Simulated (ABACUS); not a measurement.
# Band-structure run of TaC

TaC (2 atoms in the cell), set up with Kohn-Sham DFT of a periodic cell, BLYP, SSSP 1.3 efficiency PBE (ABACUS 3.10.1).

The structure derives from an entry of the Crystallography Open Database.

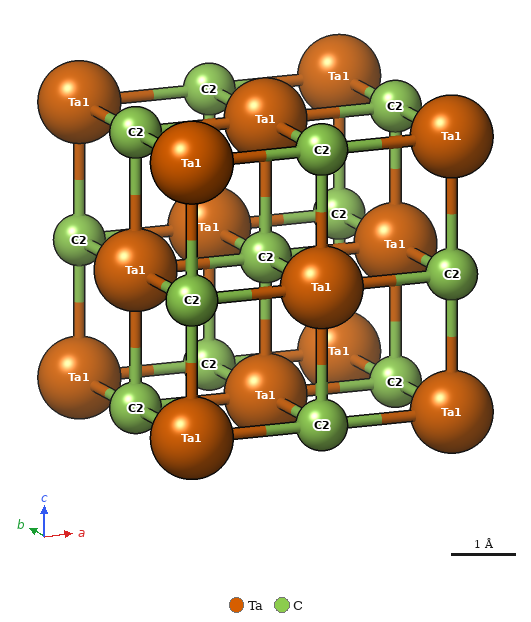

**Figure 1.** The structure as given in the input (ball-and-stick view of the cell 4 times as large as that of the calculation, set on its symmetry axes, seen slightly off an axis; atoms are numbered from 1 in the order of the input). Near neighbours in the crystal (not all of them lie inside the picture): Ta has 6 C at 2.22 Å; C has 6 Ta at 2.22 Å.

Input
```python
"""ABACUS run from a structure file: ASE reads it, the script writes STRU, KPT and INPUT."""
import re
import subprocess
import spglib
from ase import Atoms
from ase.io import read
from ase.units import Bohr

atoms = read("TaC.cif")
cell, frac, numbers = spglib.standardize_cell((atoms.cell[:], atoms.get_scaled_positions(), atoms.numbers), to_primitive=True, symprec=1e-4)
atoms = Atoms(numbers=numbers, cell=cell, scaled_positions=frac, pbc=True)  # the primitive cell
atoms = atoms[(-atoms.numbers).argsort(kind="stable")]  # ABACUS lists atoms element by element
pseudo = {'Ta': 'Ta_pbe_v1.uspp.F.UPF', 'C': 'C.pbe-n-kjpaw_psl.1.0.0.UPF'}
orbital = {}
magmoms = None
kmesh = [8, 8, 8]
params = {
    'suffix': 'TaC',
    'calculation': 'scf',
    'basis_type': 'pw',
    'pseudo_dir': './',
    'symmetry': 1,
    'dft_functional': 'GGA_X_B88+GGA_C_LYP',
    'ecutwfc': 55,
    'pseudo_rcut': 10,
    'nspin': 1,
    'nbands': 19,
    'ks_solver': 'dav',
    'smearing_method': 'fd',
    'smearing_sigma': 0.00367493,
    'scf_thr': 1e-08,
    'scf_nmax': 100,
    'mixing_type': 'broyden',
    'mixing_beta': 0.7,
    'cal_force': 1,
    'cal_stress': 1,
    'ecutrho': 440,
    'out_chg': 1,
    'out_pot': 2,
    'out_elf': 0,
    'kpar': 4,
}

symbols = atoms.get_chemical_symbols()
elements = list(dict.fromkeys(symbols))
lines = ["ATOMIC_SPECIES"] + [f"{e} {atoms.get_masses()[symbols.index(e)]:.4f} {pseudo[e]}" for e in elements]
if orbital:
    lines += ["", "NUMERICAL_ORBITAL"] + [orbital[e] for e in elements]
lines += ["", "LATTICE_CONSTANT", f"{1 / Bohr:.10f}", "", "LATTICE_VECTORS"]
lines += [" ".join(f"{x:.10f}" for x in v) for v in atoms.cell]
lines += ["", "ATOMIC_POSITIONS", "Direct"]
for e in elements:
    lines += ["", e, "0.0", str(symbols.count(e))]
    for i, p in enumerate(atoms.get_scaled_positions(wrap=False)):
        if symbols[i] == e:
            mag = "" if magmoms is None else " mag " + " ".join(str(x) for x in (magmoms[i] if isinstance(magmoms[i], list) else [magmoms[i]]))
            lines.append(" ".join(f"{x:.10f}" for x in p) + " 1 1 1" + mag)
open("STRU", "w").write("\n".join(lines) + "\n")
open("KPT", "w").write("K_POINTS\n0\nGamma\n%d %d %d 0 0 0\n" % tuple(kmesh))
open("INPUT", "w").write("INPUT_PARAMETERS\n" + "".join(f"{k:<20s}{v}\n" for k, v in params.items()))

done = subprocess.run(['mpirun', '-np', '4', 'abacus'])
if done.returncode:
    raise SystemExit(done.returncode)
log = open("OUT.TaC/running_scf.log").read()
print("final energy (eV):", re.findall(r"FINAL_ETOT_IS (\S+)", log))
```

File TaC.cif
```
data_TaC
_cell_length_a 4.44600000
_cell_length_b 4.44600000
_cell_length_c 4.44600000
_cell_angle_alpha 90.00000000
_cell_angle_beta 90.00000000
_cell_angle_gamma 90.00000000
_space_group_name_H-M_alt 'Fm-3m'
_space_group_name_Hall '-F 4 2 3'
_space_group_IT_number 225
loop_
_space_group_symop_operation_xyz
'x,y,z'
'-x,-y,-z'
'-y,x,z'
'y,-x,-z'
'-x,-y,z'
'x,y,-z'
'y,-x,z'
'-y,x,-z'
'x,-y,-z'
'-x,y,z'
'-y,-x,-z'
'y,x,z'
'-x,y,-z'
'x,-y,z'
'y,x,-z'
'-y,-x,z'
'z,x,y'
'-z,-x,-y'
'z,-y,x'
'-z,y,-x'
'z,-x,-y'
'-z,x,y'
'z,y,-x'
'-z,-y,x'
'-z,x,-y'
'z,-x,y'
'-z,-y,-x'
'z,y,x'
'-z,-x,y'
'z,x,-y'
'-z,y,x'
'z,-y,-x'
'y,z,x'
'-y,-z,-x'
'x,z,-y'
'-x,-z,y'
'-y,z,-x'
'y,-z,x'
'-x,z,y'
'x,-z,-y'
'-y,-z,x'
'y,z,-x'
'-x,-z,-y'
'x,z,y'
'y,-z,-x'
'-y,z,x'
'x,-z,y'
'-x,z,-y'
'x,y+1/2,z+1/2'
'-x,-y+1/2,-z+1/2'
'-y,x+1/2,z+1/2'
'y,-x+1/2,-z+1/2'
'-x,-y+1/2,z+1/2'
'x,y+1/2,-z+1/2'
'y,-x+1/2,z+1/2'
'-y,x+1/2,-z+1/2'
'x,-y+1/2,-z+1/2'
'-x,y+1/2,z+1/2'
'-y,-x+1/2,-z+1/2'
'y,x+1/2,z+1/2'
'-x,y+1/2,-z+1/2'
'x,-y+1/2,z+1/2'
'y,x+1/2,-z+1/2'
'-y,-x+1/2,z+1/2'
'z,x+1/2,y+1/2'
'-z,-x+1/2,-y+1/2'
'z,-y+1/2,x+1/2'
'-z,y+1/2,-x+1/2'
'z,-x+1/2,-y+1/2'
'-z,x+1/2,y+1/2'
'z,y+1/2,-x+1/2'
'-z,-y+1/2,x+1/2'
'-z,x+1/2,-y+1/2'
'z,-x+1/2,y+1/2'
'-z,-y+1/2,-x+1/2'
'z,y+1/2,x+1/2'
'-z,-x+1/2,y+1/2'
'z,x+1/2,-y+1/2'
'-z,y+1/2,x+1/2'
'z,-y+1/2,-x+1/2'
'y,z+1/2,x+1/2'
'-y,-z+1/2,-x+1/2'
'x,z+1/2,-y+1/2'
'-x,-z+1/2,y+1/2'
'-y,z+1/2,-x+1/2'
'y,-z+1/2,x+1/2'
'-x,z+1/2,y+1/2'
'x,-z+1/2,-y+1/2'
'-y,-z+1/2,x+1/2'
'y,z+1/2,-x+1/2'
'-x,-z+1/2,-y+1/2'
'x,z+1/2,y+1/2'
'y,-z+1/2,-x+1/2'
'-y,z+1/2,x+1/2'
'x,-z+1/2,y+1/2'
'-x,z+1/2,-y+1/2'
'x+1/2,y,z+1/2'
'-x+1/2,-y,-z+1/2'
'-y+1/2,x,z+1/2'
'y+1/2,-x,-z+1/2'
'-x+1/2,-y,z+1/2'
'x+1/2,y,-z+1/2'
'y+1/2,-x,z+1/2'
'-y+1/2,x,-z+1/2'
'x+1/2,-y,-z+1/2'
'-x+1/2,y,z+1/2'
'-y+1/2,-x,-z+1/2'
'y+1/2,x,z+1/2'
'-x+1/2,y,-z+1/2'
'x+1/2,-y,z+1/2'
'y+1/2,x,-z+1/2'
'-y+1/2,-x,z+1/2'
'z+1/2,x,y+1/2'
'-z+1/2,-x,-y+1/2'
'z+1/2,-y,x+1/2'
'-z+1/2,y,-x+1/2'
'z+1/2,-x,-y+1/2'
'-z+1/2,x,y+1/2'
'z+1/2,y,-x+1/2'
'-z+1/2,-y,x+1/2'
'-z+1/2,x,-y+1/2'
'z+1/2,-x,y+1/2'
'-z+1/2,-y,-x+1/2'
'z+1/2,y,x+1/2'
'-z+1/2,-x,y+1/2'
'z+1/2,x,-y+1/2'
'-z+1/2,y,x+1/2'
'z+1/2,-y,-x+1/2'
'y+1/2,z,x+1/2'
'-y+1/2,-z,-x+1/2'
'x+1/2,z,-y+1/2'
'-x+1/2,-z,y+1/2'
'-y+1/2,z,-x+1/2'
'y+1/2,-z,x+1/2'
'-x+1/2,z,y+1/2'
'x+1/2,-z,-y+1/2'
'-y+1/2,-z,x+1/2'
'y+1/2,z,-x+1/2'
'-x+1/2,-z,-y+1/2'
'x+1/2,z,y+1/2'
'y+1/2,-z,-x+1/2'
'-y+1/2,z,x+1/2'
'x+1/2,-z,y+1/2'
'-x+1/2,z,-y+1/2'
'x+1/2,y+1/2,z'
'-x+1/2,-y+1/2,-z'
'-y+1/2,x+1/2,z'
'y+1/2,-x+1/2,-z'
'-x+1/2,-y+1/2,z'
'x+1/2,y+1/2,-z'
'y+1/2,-x+1/2,z'
'-y+1/2,x+1/2,-z'
'x+1/2,-y+1/2,-z'
'-x+1/2,y+1/2,z'
'-y+1/2,-x+1/2,-z'
'y+1/2,x+1/2,z'
'-x+1/2,y+1/2,-z'
'x+1/2,-y+1/2,z'
'y+1/2,x+1/2,-z'
'-y+1/2,-x+1/2,z'
'z+1/2,x+1/2,y'
'-z+1/2,-x+1/2,-y'
'z+1/2,-y+1/2,x'
'-z+1/2,y+1/2,-x'
'z+1/2,-x+1/2,-y'
'-z+1/2,x+1/2,y'
'z+1/2,y+1/2,-x'
'-z+1/2,-y+1/2,x'
'-z+1/2,x+1/2,-y'
'z+1/2,-x+1/2,y'
'-z+1/2,-y+1/2,-x'
'z+1/2,y+1/2,x'
'-z+1/2,-x+1/2,y'
'z+1/2,x+1/2,-y'
'-z+1/2,y+1/2,x'
'z+1/2,-y+1/2,-x'
'y+1/2,z+1/2,x'
'-y+1/2,-z+1/2,-x'
'x+1/2,z+1/2,-y'
'-x+1/2,-z+1/2,y'
'-y+1/2,z+1/2,-x'
'y+1/2,-z+1/2,x'
'-x+1/2,z+1/2,y'
'x+1/2,-z+1/2,-y'
'-y+1/2,-z+1/2,x'
'y+1/2,z+1/2,-x'
'-x+1/2,-z+1/2,-y'
'x+1/2,z+1/2,y'
'y+1/2,-z+1/2,-x'
'-y+1/2,z+1/2,x'
'x+1/2,-z+1/2,y'
'-x+1/2,z+1/2,-y'
loop_
_atom_site_label
_atom_site_type_symbol
_atom_site_symmetry_multiplicity
_atom_site_Wyckoff_symbol
_atom_site_fract_x
_atom_site_fract_y
_atom_site_fract_z
_atom_site_occupancy
Ta1 Ta 4 a 0.0000000000 0.0000000000 0.0000000000 1
C1 C 4 b 0.5000000000 0.0000000000 0.0000000000 1
```

File INPUT
```
INPUT_PARAMETERS
suffix              TaC
calculation         scf
basis_type          pw
pseudo_dir          ./
symmetry            1
dft_functional      GGA_X_B88+GGA_C_LYP
ecutwfc             55
pseudo_rcut         10
nspin               1
nbands              19
ks_solver           dav
smearing_method     fd
smearing_sigma      0.00367493
scf_thr             1e-08
scf_nmax            100
mixing_type         broyden
mixing_beta         0.7
cal_force           1
cal_stress          1
ecutrho             440
out_chg             1
out_pot             2
out_elf             0
kpar                4
```

File STRU
```
ATOMIC_SPECIES
Ta 180.9479 Ta_pbe_v1.uspp.F.UPF
C 12.0110 C.pbe-n-kjpaw_psl.1.0.0.UPF

LATTICE_CONSTANT
1.8897261258

LATTICE_VECTORS
0.0000000000 2.2230000000 2.2230000000
2.2230000000 0.0000000000 2.2230000000
2.2230000000 2.2230000000 0.0000000000

ATOMIC_POSITIONS
Direct

Ta
0.0
1
0.0000000000 0.0000000000 -0.0000000000 1 1 1

C
0.0
1
0.5000000000 0.5000000000 0.5000000000 1 1 1
```

File KPT
```
K_POINTS
0
Gamma
8 8 8 0 0 0
```

Hardware: 4 threads of Intel Xeon (Sapphire Rapids), 16 GiB of memory available, shared host.

Launched with:
```bash
OMP_NUM_THREADS=1 python run_abacus.py > log
```

What the program printed
```
ABACUS v3.10.1

               Atomic-orbital Based Ab-initio Computation at UStc

 ------------------------------------------------------------------------------------

 READING GENERAL INFORMATION
                           global_out_dir = OUT.TaC/
                           global_in_card = INPUT
                               pseudo_dir = ./
                              orbital_dir =
                                    DSIZE = 4
                                    GSIZE = 1

 READING UNITCELL INFORMATION
                                    ntype = 2
                  lattice constant (Bohr) = 1.88973
              lattice constant (Angstrom) = 1

 READING ATOM TYPE 1
                               atom label = Ta
                      L=0, number of zeta = 1
                      L=1, number of zeta = 1
                      L=2, number of zeta = 1
             number of atom for this type = 1

 READING ATOM TYPE 2
                               atom label = C
                      L=0, number of zeta = 1
                      L=1, number of zeta = 1
                      L=2, number of zeta = 1
             number of atom for this type = 1

                        TOTAL ATOM NUMBER = 2
DIRECT COORDINATES
    atom                   x                   y                   z     mag                  vx                  vy                  vz
taud_Ta1            0.0000000000        0.0000000000        0.0000000000  0.0000        0.0000000000        0.0000000000        0.0000000000
taud_C1            0.5000000000        0.5000000000        0.5000000000  0.0000        0.0000000000        0.0000000000        0.0000000000

                          Volume (Bohr^3) = 148.267
                             Volume (A^3) = 21.9709

 Lattice vectors: (Cartesian coordinate: in unit of a_0)
                   +0              +2.223              +2.223
               +2.223                  +0              +2.223
               +2.223              +2.223                  +0
 Reciprocal vectors: (Cartesian coordinate: in unit of 2 pi/a_0)
            -0.224921           +0.224921           +0.224921
            +0.224921           -0.224921           +0.224921
            +0.224921           +0.224921           -0.224921
 The esolver type has been set to : ksdft_pw

                PAO radial cut off (Bohr) = 10

 Read in pseudopotential file is Ta_pbe_v1.uspp.F.UPF
                     pseudopotential type = US
          exchange-correlation functional = PBE
                 nonlocal core correction = 1
                        valence electrons = 13
                                     lmax = 3
                           number of zeta = 5
                     number of projectors = 7
                           L of projector = 0
                           L of projector = 0
                           L of projector = 1
                           L of projector = 1
                           L of projector = 2
                           L of projector = 2
                           L of projector = 3
 XC functional updated to : GGA_X_B88+GGA_C_LYP
          exchange-correlation functional = GGA_X_B88+GGA_C_LYP
 !!!!!!!!!!!!!!!!!!!!!!!!!!!!!!!!!!!!!!!!!!!!!!!!!!!!!!!!!
                         NOTICE
 !!!!!!!!!!!!!!!!!!!!!!!!!!!!!!!!!!!!!!!!!!!!!!!!!!!!!!!!!

 PAW POTENTIAL IS NOT SUPPORTED
 CHECK IN FILE : OUT.TaC/warning.log

 !!!!!!!!!!!!!!!!!!!!!!!!!!!!!!!!!!!!!!!!!!!!!!!!!!!!!!!!!
                         NOTICE
 !!!!!!!!!!!!!!!!!!!!!!!!!!!!!!!!!!!!!!!!!!!!!!!!!!!!!!!!!
 Check in file : OUT.TaC/warning.log
```

Standard output
```
ABACUS v3.10.1

               Atomic-orbital Based Ab-initio Computation at UStc

 dft_functional readin is: GGA_X_B88+GGA_C_LYP
 dft_functional in pseudopot file is: PBE
 Please make sure this is what you need

 !!!!!!!!!!!!!!!!!!!!!!!!!!!!!!!!!!!!!!!!!!!!!!!!!!!!!!!!!
                         NOTICE
 !!!!!!!!!!!!!!!!!!!!!!!!!!!!!!!!!!!!!!!!!!!!!!!!!!!!!!!!!

 PAW POTENTIAL IS NOT SUPPORTED
 CHECK IN FILE : OUT.TaC/warning.log

 !!!!!!!!!!!!!!!!!!!!!!!!!!!!!!!!!!!!!!!!!!!!!!!!!!!!!!!!!
                         NOTICE
 !!!!!!!!!!!!!!!!!!!!!!!!!!!!!!!!!!!!!!!!!!!!!!!!!!!!!!!!!
```

File warning.log
```
dft_functional readin is: GGA_X_B88+GGA_C_LYP
 dft_functional in pseudopot file is: PBE
 Please make sure this is what you need
 Pseudopot_upf::read_pseudo_upf201_header  warning : PAW POTENTIAL IS NOT SUPPORTED
```

What the run reported

```tsv
quantity	value
outcome	refused by the program
space group (tolerance 0.01 Å)	Fm-3m (225)
electrons treated	17
```

What went wrong

The program refused the input: “PAW POTENTIAL IS NOT SUPPORTED”

The BLYP band structure behind this (2 atoms in its input) lasted 0.98 s of wall time on 4 MPI ranks of Intel Xeon Platinum 8488C (Sapphire Rapids). The machine was shared with other jobs, which can slow a run.
